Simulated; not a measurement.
InGaP2

Input

```
crystal:
  lattice:
    - [2.0332242833, 1.1806404931, 6.6343427726]
    - [-2.0215192469, 1.1603667755, 6.6343427726]
    - [-0.0117050363, -2.3410072687, 6.6343427726]
  atoms:
    - { symbol: In, position: [0.499753, 0.499753, 0.499753] }
    - { symbol: Ga, position: [0.999781, 0.999781, 0.999781] }
    - { symbol: P, position: [0.370042, 0.370042, 0.370042] }
    - { symbol: P, position: [0.880425, 0.880425, 0.880425] }
hamiltonian:
  xc: pbesol
  pseudopotentials: { kind: paw }
kpoints:
  mp_grid: { grid: [7, 7, 7] }
scf:
  occupations: { method: fermi_dirac, width: 0.05 }
output:
  forces: true
  stress: true
  eigenvalues: true
  write_density: true
  write_potential: true
  elf: true
  volumetric_format: npy
```

Run with:

```sh
dft run input.yaml --threads 2 --pin off --max-ram 5632MiB --backend cpu --events-out ev --progress --plain --runs-dir out
```

Below, planes, directions and counts refer to the standardised cell (a = 6.99 Å, b = 4.07 Å, c = 7.03 Å, α = 89.91°, β = 109.36°, γ = 90.29°).

Space group P1; a cell that goes back to a database of computed crystals (as listed there, or changed since), not necessarily the ambient phase; computed pressure about −3 GPa in this cell.

Theory: Kohn-Sham DFT of a periodic cell, PBEsol, built-in PAW.

In a PAW calculation such maps are meaningful between the atoms, not at the nuclei.

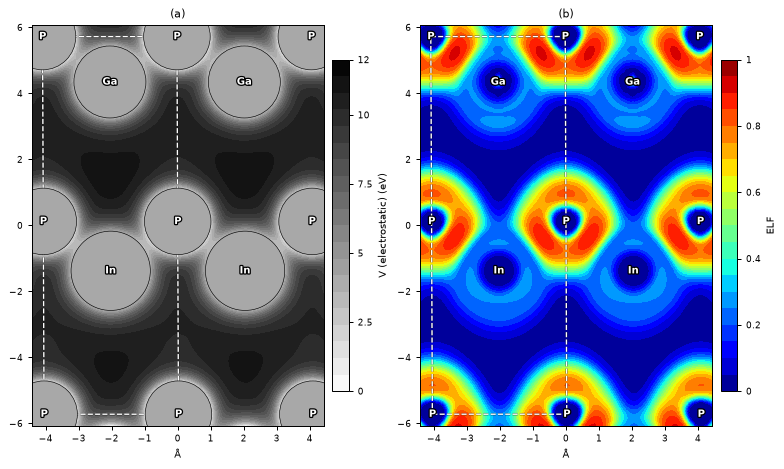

Figure 1. (a) electrostatic potential energy of an electron; (b) electron localisation function on the (101) plane of the standardised cell. Grey discs cover the atomic cores in the potential map.

Read the bonding off the picture.

Atoms in the plane: In, Ga and P. In–P (2.53 Å): the ELF peaks at about 0.90 in the valence shell of P, 0.9 Å from its nucleus, and is about 0.55 at the midpoint. Ga–P (2.46 Å): the ELF peaks at about 0.90 in the valence shell of P, 0.9 Å from its nucleus, and is about 0.75 at the midpoint. The features right at Ga lie inside the PAW spheres, where the map follows smoothed inner orbitals and isn't to be read closely. Outside the cores the potential energy rises away from the atoms and is highest about 2.4 Å from the nearest atoms; its zero is arbitrary.

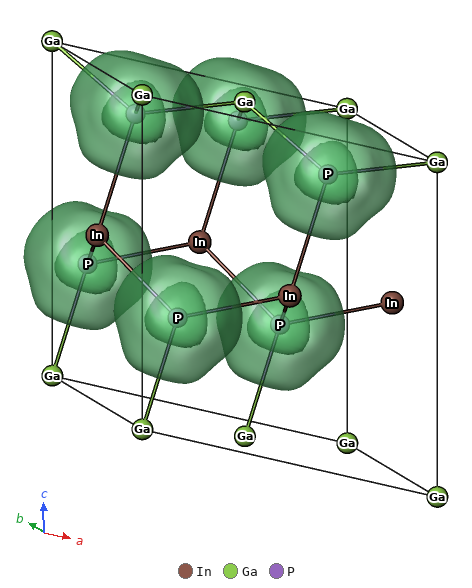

Figure 2. Isosurface of the electron localisation function at 0.65 (green), seen slightly off an axis. Core shells and regions of very low density are left out. Sticks mark near contacts.

Identify the bonds, lone pairs and shells in this picture.

The surface consists of four regions on P in which the atom's valence shell and bonds are merged, counted in one cell of 8 atoms. Regions shared between cells count once.


Ga–P (2.38 Å): the ELF peaks at about 0.90 in the valence shell of P, 0.8 Å from its nucleus, and is about 0.75 at the midpoint. In–P (2.51 Å): the ELF peaks at about 0.90 in the valence shell of P, 0.8 Å from its nucleus, and is about 0.55 at the midpoint.

Does the calculation make it a metal, or give it a gap?

It is gapped, with a Kohn–Sham gap of 0.46 eV at the computed k-points, an upper bound to the gap of this method.

The PBEsol single point behind this (4 atoms in its input) took 12 s on 2 threads of Intel Xeon 6975P-C (Granite Rapids), with a peak memory of 0.62 GiB. The host was shared, and the program was a development build.
